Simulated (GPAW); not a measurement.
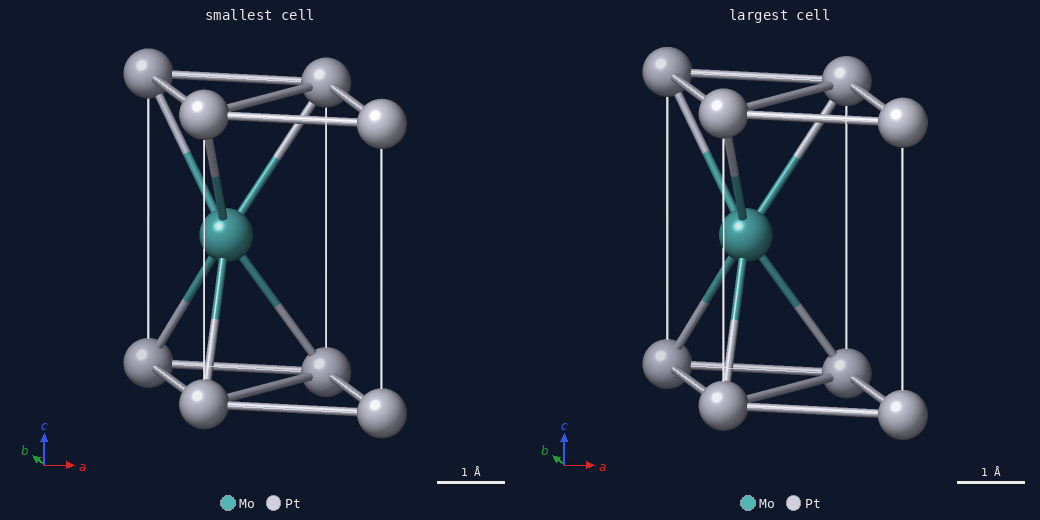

MoPt, space group P-6m2 (No. 187), relaxed (cell and atoms, zero pressure) with five choices of dispersion term on top of PBEsol; the smallest and the largest of the relaxed conventional cells are drawn to one scale (sticks follow a distance rule). The start was a structure listed in the Materials Project. It needn't be the stable form of this composition.

Alike in all runs: GPAW 26.7.0; functional PBEsol; potentials PAW data sets generated in the run's folder for this functional; cutoff 600 eV; k mesh 8 × 8 × 4 on the run's cell of 2 atoms; occupations fermi-dirac, width 0.05 eV; no spin polarisation; no spin-orbit coupling. All runs are metallic.

```tsv
level	volume (Å³/atom)	a (Å)	c (Å)
none	14.95	2.761	4.529
D3(BJ)-ATM	14.65	2.742	4.498
D3	?	?	?
D4	14.75	2.749	4.507
D3(BJ)	14.55	2.736	4.488
```

> What does D3 give?

Volume 14.61 Å³/atom; a 2.740 Å; c 4.495 Å. That is between D3(BJ) and D3(BJ)-ATM in volume.

> Order the levels by the relaxed volume, smallest first.

D3(BJ) (14.55 Å³/atom), D3 (14.61 Å³/atom), D3(BJ)-ATM (14.65 Å³/atom), D4 (14.75 Å³/atom), none (14.95 Å³/atom). Rows within a few tenths of a per cent can't be told apart.

Caveat: the grids may change between steps; pairwise dispersion terms can overbind metals strongly; spin-orbit coupling is left out, which matters for Pt, if less for volumes and forces than for levels.

Timing: 5 timed runs behind this (inputs of 2 atoms) needed 86 s to 2.2 min of wall time each (median 99 s), on one thread of Arm Neoverse V1. For example: PBEsol cell relaxation, 86 s; PBEsol+D3 cell relaxation, 99 s; PBEsol+D3(BJ) cell relaxation, 99 s; PBEsol+D4 cell relaxation, 2.2 min. This isn't a like-for-like benchmark. The hosts were shared with other jobs.
